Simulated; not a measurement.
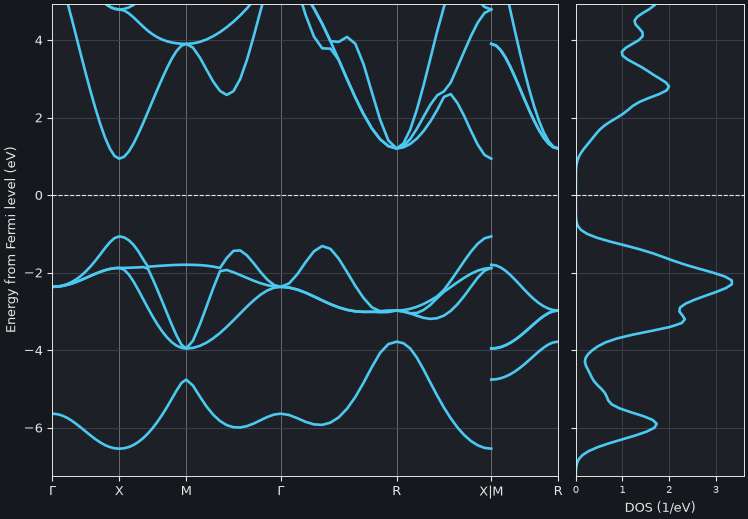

Band structure and density of states of CsCl-type TlBr, space group Pm-3m, 2 atoms in the cell (cubic a = 3.980 Å). RPBE, built-in PAW, no spin polarisation, no spin-orbit coupling, 7×7×7 k mesh, 420 eV cutoff, Fermi-Dirac smearing of 0.05 eV. Energies are counted from the Fermi level. The DOS curve is built from the levels of the k mesh with Gaussians 0.55 eV wide, which also blur the band edges; ripples of that width can come from the mesh.

The material is gapped. The gap along this path is 2.00 eV and direct: both edges lie at X. The top valence level at X is a single band, not degenerate (spin aside). The direct gaps are 2.00 eV at X, 5.70 eV at M and 4.18 eV at R. Within the window shown, the tallest peak of the filled states lies 1.2 eV under the valence-band top, at about 3.3 states per eV and cell.

Spin-orbit coupling is left out, which matters for Tl and Br. The PAW data sets were made with another functional. The cell is at 3 GPa in this functional.

Run time: the RPBE band structure behind this (2 atoms in its input) took 6.8 s of wall time on 2 threads of Intel Xeon at 2.5 GHz (Skylake/Cascade Lake). The host was shared, and the program was a development build.
